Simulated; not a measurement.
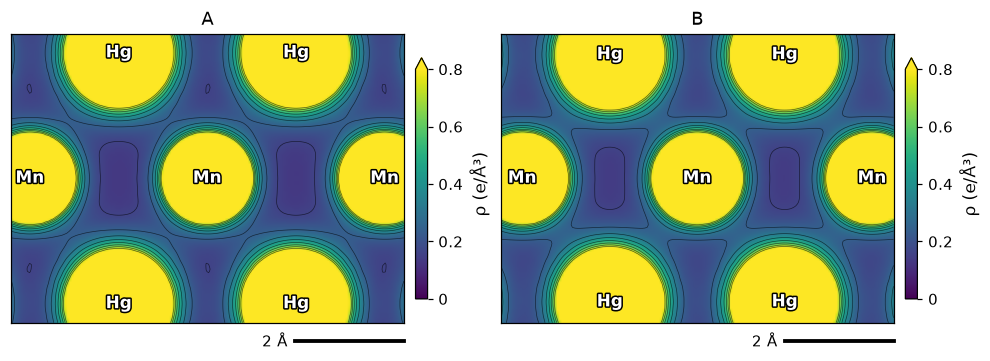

MnHg. The valence charge density (pseudo) of two cells that differ in size, on the (110) plane of each (indices in the axes of the calculation cell), at one length scale and on one colour scale; one has 16.8 and the other 17.5 Å³ an atom.

Space group Pm-3m; spin-polarised.

Theory: DFT PBEsol, scalar-relativistic, plane waves, PAW.

The density is the valence pseudo-density of a PAW calculation; it isn't the true density close to the nuclei.

Which panel shows the smaller cell, and what does the compression change?

Answer. Panel B is the smaller cell, by 4 % in volume. From the larger cell to the smaller, the shortest Mn–Hg contact goes from 2.83 to 2.79 Å, and the density at its midpoint from 0.26 to 0.27 e/Å³; the pressure goes from −3.5 to 0.2 GPa; the largest moment (Mn) goes from 3.8 to 3.7 μB.

Timing: of two timed runs behind this (PBEsol single point; inputs of 4 atoms), the shorter took 12 s of wall time and the longer 13 s, on one thread of Intel Xeon 6975P-C (Granite Rapids). The hosts were shared with other jobs. The program was a development build.
